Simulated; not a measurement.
**Geometry relaxation, with input and output: Mg8FeO8 (part 3 of 3)**

Continued. System: Mg8FeO8 (defect cell, 17 atoms in the cell). Method: DFT PBE-D3(BJ), scalar-relativistic, plane waves, PAW, PAW set soft_1, spin-polarised; cutoff 420 eV, 2×2×2 k-mesh, Gaussian smearing of 0.02 eV, collinear spins. The structure derives from an entry of the Crystallography Open Database. It belongs to a series of runs on one base structure; here: end point B relaxed.

Geometry of the input (Å; fractional positions):
```
0.0000  3.8760  3.8760
3.8760  0.0000  3.8760
3.8760  3.8760  0.0000
Mg 0.0000  0.0000  0.0000
O  0.2500  0.2500  0.2500
Mg 0.0000  -0.0000  0.5000
O  0.2500  0.2500  0.7500
Mg 0.0000  0.5000  -0.0000
O  0.2500  0.7500  0.2500
Mg 0.0000  0.5000  0.5000
O  0.2500  0.7500  0.7500
Mg 0.5000  0.0000  -0.0000
O  0.7500  0.2500  0.2500
Mg 0.5000  0.0000  0.5000
O  0.7500  0.2500  0.7500
Mg 0.5000  0.5000  -0.0000
O  0.7500  0.7500  0.2500
Mg 0.5000  0.5000  0.5000
O  0.7500  0.7500  0.7500
Fe 0.3711  0.3745  0.3672
```

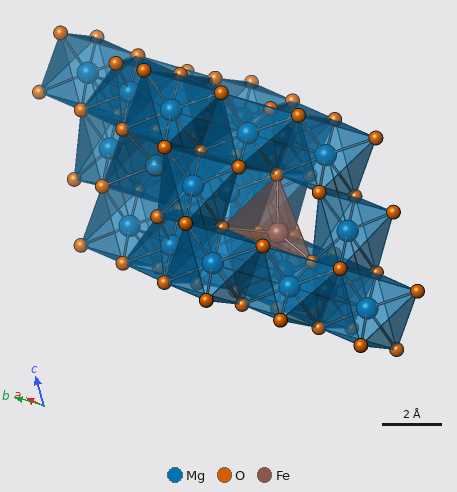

**Figure 1.** The geometry at step 9 of the log (polyhedral view of the cell of the calculation, seen at an oblique angle; polyhedra are completed across the faces of the cell).

### Output, continued
```
--- Relaxed structure (14 steps of the walk, 13 accepted, 0 SCFs on fresh bases) ---
  F+E_penalty+E_count = -24412.39357333 eV   max|allowed force component| = 2.718e-2 eV/Å
  atoms:
    - { symbol: Mg, position: [0.015045412192248564, 0.0152725939049618, 0.014780997770971577] }
    - { symbol: O, position: [0.18806635064119032, 0.1883159813823032, 0.1877549857177412] }
    - { symbol: Mg, position: [0.0005505519701167996, 0.0007827680473354828, 0.5307609460291998] }
    - { symbol: O, position: [0.2609522698610148, 0.2610964470799932, 0.7266449796512965] }
    - { symbol: Mg, position: [0.0004956045776995377, 0.5311920956357497, 0.00023843705857445885] }
    - { symbol: O, position: [0.2608976865606903, 0.7271646845139896, 0.26073322042714137] }
    - { symbol: Mg, position: [-0.04105390190882424, 0.5377426272126204, 0.5371694523436226] }
    - { symbol: O, position: [0.2612766292520543, 0.7557006416512853, 0.7553602071508405] }
    - { symbol: Mg, position: [0.5309932589632005, 0.0007568373622710567, 0.00026684832474799247] }
    - { symbol: O, position: [0.726924232947467, 0.26106397956416244, 0.260755925229975] }
    - { symbol: Mg, position: [0.537535288917971, -0.0409879538949966, 0.537230963088178] }
    - { symbol: O, position: [0.7555216350596833, 0.26155183605373844, 0.7553410600067886] }
    - { symbol: Mg, position: [0.5373951386665536, 0.5376628031846524, -0.04113395303460915] }
    - { symbol: O, position: [0.7555672071945047, 0.7557278003305817, 0.2609785872938615] }
    - { symbol: Mg, position: [0.5045424936595803, 0.5047460404324603, 0.504311179741598] }
    - { symbol: O, position: [0.7664114218880611, 0.7666102604934448, 0.7661904358904023] }
    - { symbol: Fe, position: [0.3099591895567878, 0.3100692870454478, 0.30985044730967054] }
```

### Trajectory as extended XYZ (Å, eV, eV/Å), 6 of the 14 frames kept, from step=1 to step=14
```
17
Lattice="0.0000 3.8760 3.8760 3.8760 0.0000 3.8760 3.8760 3.8760 0.0000" Properties=species:S:1:pos:R:3:forces:R:3 step=1 energy=-24402.95277
Mg    0.0000    0.0000    0.0000    0.1416   0.1458   0.1360
O     1.9380    1.9380    1.9380   -7.5643  -7.4202  -7.7210
Mg    1.9380    1.9380    0.0000   -0.1601  -0.1543   0.2523
O     3.8760    3.8760    1.9380    5.3928   5.4801  -4.7923
Mg    1.9380    0.0000    1.9380   -0.1438   0.2493  -0.1508
O     3.8760    1.9380    3.8760    6.3149  -5.3838   6.2002
Mg    3.8760    1.9380    1.9380    8.5505  -7.9073  -8.1350
O     5.8140    3.8760    3.8760    0.0447  -0.0139  -0.0181
Mg    0.0000    1.9380    1.9380    0.2510  -0.1454  -0.1583
O     1.9380    3.8760    3.8760   -5.0989   5.9577   5.7558
Mg    1.9380    3.8760    1.9380   -7.5867   8.2093  -7.7010
O     3.8760    5.8140    3.8760   -0.0123   0.0460  -0.0149
Mg    1.9380    1.9380    3.8760   -8.5292  -8.4156   8.9575
O     3.8760    3.8760    5.8140   -0.0193  -0.0177   0.0437
Mg    3.8760    3.8760    3.8760    6.7277   6.8191   6.6272
O     5.8140    5.8140    5.8140    0.0157   0.0205   0.0105
Fe    2.8748    2.8617    2.8897    1.6748   2.5294   0.7077
17
Lattice="0.0000 3.8760 3.8760 3.8760 0.0000 3.8760 3.8760 3.8760 0.0000" Properties=species:S:1:pos:R:3:forces:R:3 step=4 energy=-24411.65688
Mg    0.0115    0.0123    0.0107    0.0348   0.0418   0.0281
O     1.8236    1.8259    1.8210    0.1505   0.1413   0.1612
Mg    1.9449    1.9451   -0.0039    0.0157   0.0155   0.0280
O     3.9672    3.9694    1.8751    0.1016   0.0994   0.3339
Mg    1.9431   -0.0014    1.9428    0.0083   0.0358   0.0092
O     3.9787    1.8718    3.9760    0.1064   0.3249   0.1099
Mg    4.0048    1.8148    1.8128    0.2732   0.0114   0.0126
O     5.8377    3.8543    3.8558    0.0443  -0.0067  -0.0082
Mg   -0.0026    1.9442    1.9436    0.0325   0.0114   0.0124
O     1.8732    3.9755    3.9706    0.3302   0.1005   0.1062
Mg    1.8186    4.0014    1.8176    0.0192   0.2590   0.0203
O     3.8538    5.8383    3.8546   -0.0119   0.0511  -0.0129
Mg    1.8084    1.8094    4.0088    0.0035   0.0035   0.2892
O     3.8562    3.8556    5.8372   -0.0020  -0.0015   0.0364
Mg    3.9763    3.9773    3.9754   -0.2556  -0.2695  -0.2403
O     5.8393    5.8389    5.8397    0.0367   0.0390   0.0335
Fe    2.8519    2.8411    2.8640   -0.8874  -0.8575  -0.9193
17
Lattice="0.0000 3.8760 3.8760 3.8760 0.0000 3.8760 3.8760 3.8760 0.0000" Properties=species:S:1:pos:R:3:forces:R:3 step=6 energy=-24411.87528
Mg    0.0442    0.0468    0.0417   -0.0249  -0.0380  -0.0109
O     1.7810    1.7829    1.7787   -0.2431  -0.2450  -0.2419
Mg    1.9656    1.9659   -0.0035   -0.0241  -0.0311   0.3187
O     3.9814    3.9840    1.9382   -0.6391  -0.6601   0.4564
Mg    1.9624    0.0004    1.9619    0.0134   0.2842   0.0233
O     3.9937    1.9348    3.9907   -0.7957   0.5653  -0.7747
Mg    4.0660    1.7859    1.7834   -0.9411   1.0895   1.1431
O     5.8465    3.8510    3.8543   -0.2052   0.2795   0.2798
Mg   -0.0013    1.9642    1.9635    0.2995  -0.0109   0.0062
O     1.9364    3.9904    3.9848    0.5111  -0.7393  -0.6972
Mg    1.7923    4.0603    1.7913    1.0078  -0.8144   1.0322
O     3.8499    5.8480    3.8517    0.2911  -0.2125   0.2913
Mg    1.7758    1.7772    4.0725    1.2416   1.2122  -1.0860
O     3.8554    3.8539    5.8450    0.2667   0.2665  -0.1964
Mg    3.9216    3.9202    3.9233   -0.2181  -0.2257  -0.2130
O     5.8707    5.8704    5.8709   -0.2610  -0.2618  -0.2595
Fe    2.7452    2.7376    2.7535   -0.2784  -0.4582  -0.0703
17
Lattice="0.0000 3.8760 3.8760 3.8760 0.0000 3.8760 3.8760 3.8760 0.0000" Properties=species:S:1:pos:R:3:forces:R:3 step=9 energy=-24412.32131
Mg    0.0587    0.0569    0.0602    0.0906   0.0957   0.0882
O     1.5911    1.5904    1.5906    0.6284   0.6179   0.6673
Mg    2.0068    2.0062    0.0136    0.2089   0.2057  -0.5755
O     3.8928    3.8911    1.9915   -0.2049  -0.1912  -0.0234
Mg    2.0079    0.0126    2.0086    0.1905  -0.5444   0.1943
O     3.8914    1.9882    3.8937   -0.2006   0.0071  -0.2156
Mg    4.1502    1.8773    1.8792    0.0468   0.1409   0.1306
O     5.8385    3.9105    3.9114    0.0102   0.0207   0.0299
Mg    0.0134    2.0069    2.0083   -0.5514   0.1930   0.2000
O     1.9898    3.8903    3.8943   -0.0099  -0.1909  -0.2196
Mg    1.8772    4.1496    1.8778    0.1452   0.0537   0.1437
O     3.9108    5.8374    3.9115    0.0367   0.0131   0.0373
Mg    1.8791    1.8779    4.1513    0.1229   0.1318   0.0340
O     3.9111    3.9110    5.8397    0.0183   0.0098   0.0071
Mg    3.8983    3.8980    3.8989    0.0417   0.0284   0.0525
O     5.9335    5.9325    5.9344   -0.2288  -0.2294  -0.2264
Fe    2.5364    2.5369    2.5367   -0.3445  -0.3618  -0.3243
17
Lattice="0.0000 3.8760 3.8760 3.8760 0.0000 3.8760 3.8760 3.8760 0.0000" Properties=species:S:1:pos:R:3:forces:R:3 step=11 energy=-24412.35518
Mg    0.0702    0.0685    0.0719    0.0122   0.0168   0.0079
O     1.5702    1.5688    1.5709   -0.2267  -0.2195  -0.2235
Mg    2.0198    2.0189    0.0048    0.0712   0.0657  -0.0143
O     3.8754    3.8745    1.9941   -0.0231  -0.0153   0.0960
Mg    2.0200    0.0032    2.0211    0.0615  -0.0247   0.0659
O     3.8749    1.9914    3.8763   -0.0134   0.1064  -0.0247
Mg    4.1597    1.8921    1.8946   -0.2184   0.0119   0.0079
O     5.8404    3.9189    3.9201    0.0376  -0.0220  -0.0296
Mg    0.0043    2.0192    2.0211   -0.0175   0.0596   0.0694
O     1.9927    3.8740    3.8763    0.0998  -0.0095  -0.0287
Mg    1.8915    4.1597    1.8926    0.0229  -0.2213   0.0236
O     3.9201    5.8391    3.9209   -0.0228   0.0415  -0.0281
Mg    1.8948    1.8934    4.1601   -0.0044   0.0003  -0.2234
O     3.9189    3.9186    5.8419   -0.0261  -0.0238   0.0340
Mg    3.9003    3.8996    3.9013    0.0302   0.0277   0.0319
O     5.9309    5.9299    5.9317    0.0630   0.0700   0.0620
Fe    2.5027    2.5040    2.5021    0.1539   0.1362   0.1737
17
Lattice="0.0000 3.8760 3.8760 3.8760 0.0000 3.8760 3.8760 3.8760 0.0000" Properties=species:S:1:pos:R:3:forces:R:3 step=14 energy=-24412.39357
Mg    0.1165    0.1156    0.1175    0.0065   0.0076   0.0057
O     1.4577    1.4567    1.4589   -0.0230  -0.0241  -0.0272
Mg    2.0603    2.0594    0.0052    0.0100   0.0085  -0.0094
O     3.8285    3.8279    2.0235   -0.0061  -0.0062  -0.0183
Mg    2.0598    0.0028    2.0608    0.0110  -0.0005   0.0120
O     3.8291    2.0218    3.8297   -0.0083  -0.0191  -0.0079
Mg    4.1664    1.9229    1.9252   -0.0033  -0.0021  -0.0076
O     5.8569    3.9405    3.9418    0.0100  -0.0022  -0.0028
Mg    0.0040    2.0592    2.0611   -0.0072   0.0096   0.0121
O     2.0226    3.8282    3.8294   -0.0182  -0.0072  -0.0067
Mg    1.9234    4.1658    1.9246    0.0008  -0.0075  -0.0026
O     3.9415    5.8561    3.9422   -0.0046   0.0091  -0.0044
Mg    1.9245    1.9235    4.1669   -0.0096  -0.0075   0.0023
O     3.9408    3.9401    5.8578   -0.0019  -0.0011   0.0104
Mg    3.9111    3.9103    3.9120    0.0179   0.0199   0.0164
O     5.9411    5.9404    5.9420    0.0114   0.0088   0.0125
Fe    2.4028    2.4024    2.4032    0.0147   0.0143   0.0158
```

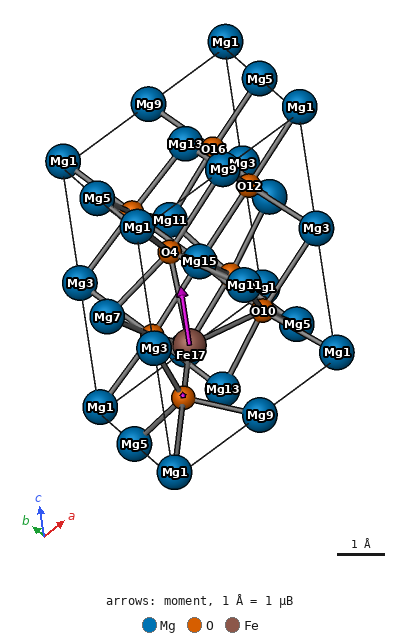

**Figure 2.** Magnetic moments of the sites as pink arrows (ball-and-stick view of the cell of the calculation, seen slightly off an axis; atoms are numbered from 1 in the order of the input); small moments hardly show. The run is collinear, so the axis drawn is arbitrary. Site moments: Fe17 (1.34 μB); O2 (0.14 μB). They are counted near the atoms and needn't add up to the moment of the cell.

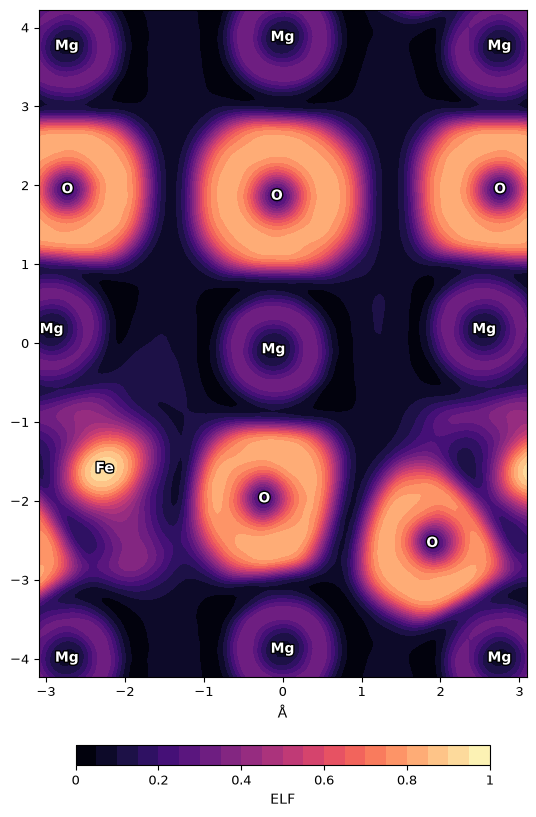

**Figure 3.** ELF on the (101̄) plane of the calculation cell. Atoms in the plane: Mg, O and Fe. Mg–O (1.68 Å): the ELF is about 0.40 at the midpoint. Mg–O (1.79 Å): the ELF is about 0.35 at the midpoint. Mg–O (1.89 Å): the ELF is about 0.35 at the midpoint. Mg–O (1.92 Å): the ELF is about 0.35 at the midpoint. The strong features right at Fe lie inside the PAW spheres (semicore, d or f shells) and say nothing about bonding. The fields are those of the smooth PAW valence density.

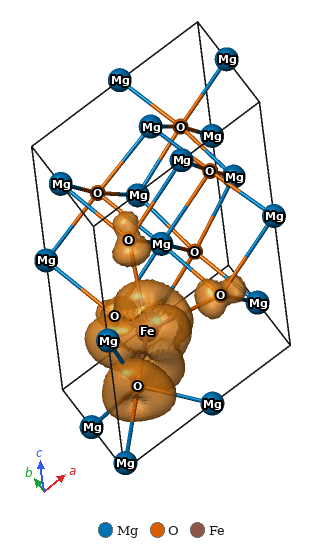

**Figure 4.** Isosurfaces of the spin density at +0.03 (orange) and −0.03 e/Å³ (purple), seen slightly off an axis. Sticks mark near contacts. The outline is the calculation cell. The spin density sits on Fe: +1.3 μB in one cell of 17 atoms: a single local moment. The cell of the calculation (17 atoms) carries 2.0 μB net.

### Results in brief

| quantity | value |
| --- | --- |
| outcome | converged |
| electrons treated | 144 |
| free energy | −24412.3936 eV |
| Fermi energy | 19.258 eV |
| gap on the k-point mesh | 1.35 eV |
| net moment of the cell | 2.00 μB |
| integrated absolute moment | 2.08 μB |
| final volume | 116.46 Å³ |
| largest force (length of the vector) at the end | 0.043 eV/Å |
| hardware | 2 threads of Intel Xeon @ 2.50GHz (Skylake/Cascade Lake), 32 GiB of memory available, shared host |
| wall time | 78 s (CPU time 2.5 min) |
| peak memory | 0.55 GiB |

### Notes

The electronic state found may not be the lowest one. Semilocal DFT without U tends to delocalise the d electrons of such compounds and to underestimate the gap. The k-point mesh is coarse for a cell of this size, so the results may not be converged.
